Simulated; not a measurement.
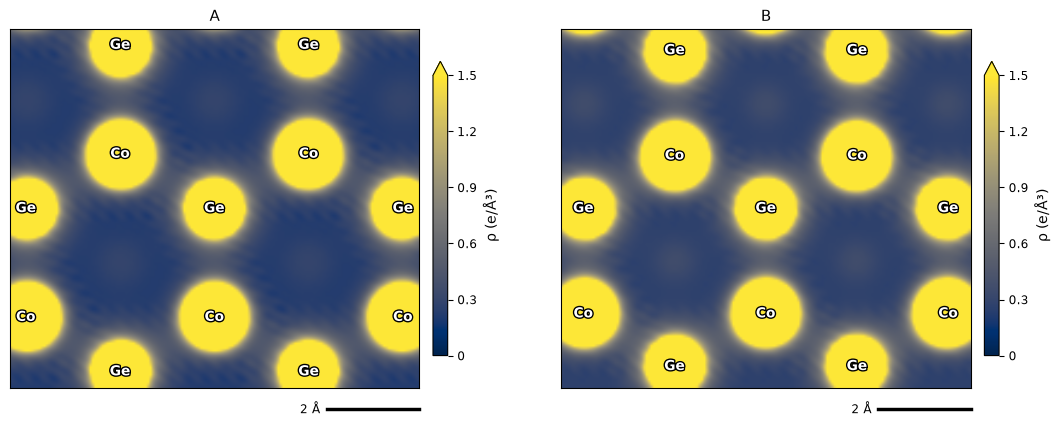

Co$_{2}$Ge. The valence electron density of two cells that differ in size, on the (001) plane of each (indices in the axes of the calculation cell), at one length scale and on one colour scale; one has 11.1 and the other 12.3 Å³ an atom.

Space group P6₃/mmc; a cell that goes back to a database of computed crystals (as listed there, or changed since), not necessarily the ambient phase; the program warned that a starting moment wasn't kept; spin-polarised, but the moments vanished.

Method: Kohn-Sham DFT of a periodic cell, LDA, built-in PAW.

Core electrons are frozen (PAW), and the valence fields are smoothed inside the atomic spheres.

Question: Which panel shows the smaller cell, and what does the compression change?

Answer: Panel B is the smaller cell, by 9 % in volume. From the larger cell to the smaller, the shortest Co–Ge contact goes from 2.36 to 2.28 Å, and the density at its midpoint from 0.46 to 0.53 e/Å³; the pressure goes from −24 to −8 GPa.

Timing: of two timed runs behind this (LDA single point; inputs of 6 atoms), the shorter took 27 s of wall time and the longer 60 s, on one thread of Intel Xeon at 2.3 GHz. The hosts were shared, so the times are rough. The program was a development build.
